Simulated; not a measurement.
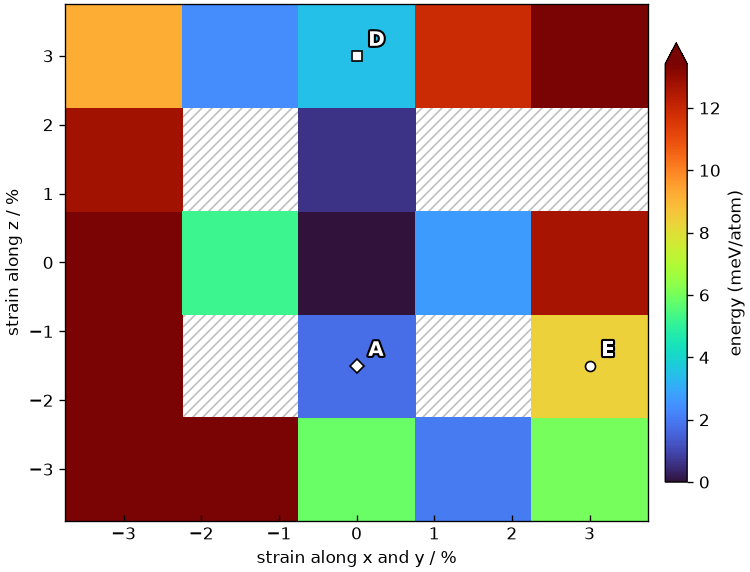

MgSe (F-43m, No. 216; 2 atoms in the cell). 
- The cell is strained homogeneously, by one strain along x and y and another along z, with fractional coordinates fixed (x, y and z along the cube axes).
- First axis: strain along x and y. Second axis: strain along z.
- Grid: 5 × 5 points. At 5 points there is no value.
- Points are written as (first, second).
- Energies: meV/atom, counted from the lowest grid point.
- The reference cell is the one listed in the database, not relaxed at this level.
- These are results of DFT r2SCAN, scalar-relativistic, plane waves, PAW, not measurements. Settings: cutoff 500 eV, k-mesh 8×8×8, gaussian smearing 0.05 eV, no spin polarisation.

In the figure: one coloured cell a grid point, one colour for all values above the top of the scale, hatched blanks where no value was computed, lettered points.

Is A the lowest point of the computed grid?

Answer. No. A lies 1.7 meV/atom above the lowest grid point, which is at (0.0 %, 0.0 %).

Rank the lettered points by energy, lowest first.

Answer. A (1.7 meV/atom), D (3.5 meV/atom), E (8.3 meV/atom).
